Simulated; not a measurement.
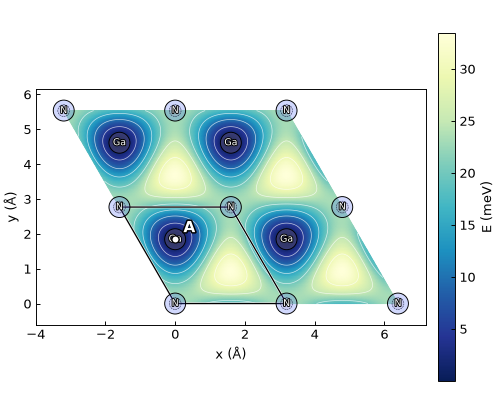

Cu on a GaN(111) slab cut from the F-43m phase, its upper half relaxed before the scan (16 atoms of substrate and one adsorbate in a 2 × 2 cell). Cu is moved over the surface cell at a fixed height above a rigid substrate; the origin of the map has the adsorbate above N9; the height is held at 3.10 Å. Places are given modulo a cell vector. The map is drawn in real space over the plane of the surface. The scan uses a 6 × 6 grid; 10 points were computed and 26 follow by symmetry. Places are given in fractions of the 1 × 1 surface cell. Energies are in meV, from the lowest grid point. At a fixed height the lowest place need not be the adsorption site. Method: DFT PBE+D3(BJ), scalar-relativistic, plane waves, PAW. Settings: cutoff 420 eV, k-mesh 6×6×1, gaussian smearing 0.05 eV, spin-polarised.

Drawn: a smooth colour map with a few white contour lines, labelled circles for the atoms of the top layer and small ones for the second layer, the outline of one cell of the 2 × 2 shown, the point A. Between grid points the surface is interpolated.

What is the easiest way out of the well at A, and how high is the barrier?

Answer. The easiest path leads from the well at the top site over a surface Ga atom, (2/6, 4/6) of the cell vectors to its copy one period on. Its highest point lies about 23 meV above the bottom of the first well on the interpolated surface, at about (0.93, 0.08) of the cell vectors. This is the barrier on the constrained surface; relaxing the other coordinates would change it.

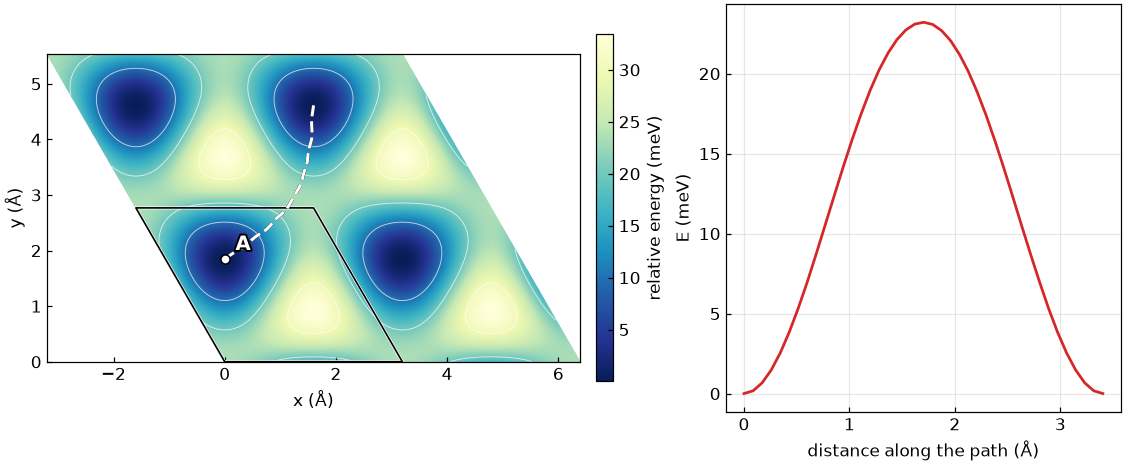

In the figure: a smooth colour map with a few white contour lines, a line along the lowest path, the outline of one cell of the 2 × 2 shown, the energy along the path at the right. Between grid points the surface is interpolated.

PAW datasets: the set soft_1.

Time and hardware: the run behind this (17 atoms in its input) took 21 min of wall time on 4 threads of Arm Neoverse V1. The command was `dft run input.yaml --threads 4 --pin off --max-ram 12288MiB --backend cpu --events-out ev --progress --plain --runs-dir out`. The host was shared, so the time is rough. The program was a development build.
